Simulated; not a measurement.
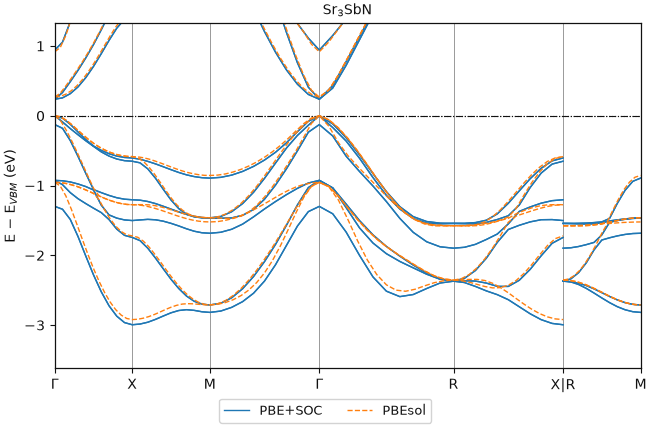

Band structures of Sr3SbN, space group Pm-3m, 5 atoms in the cell, by two methods on the same cell. Each is counted from its own valence-band top.

**How do the methods compare?**

PBE+SOC gives a gap of 0.24 eV along the path and PBEsol gives a gap of 0.27 eV along the path.

Settings. PBE+SOC: DFT PBE, spin-orbit coupling, plane waves, PAW, 8×8×8 k mesh, 420 eV cutoff, Gaussian smearing of 0.01 eV. PBEsol: DFT PBEsol, scalar-relativistic, plane waves, PAW, no spin polarisation, 8×8×8 k mesh, 420 eV cutoff.

Run times: of two timed runs behind this (inputs of 5 atoms), the shorter needed 55 s of wall time and the longer 2.3 min, on one thread of Arm Neoverse V2. The hosts were shared with other jobs. The program was a development build.
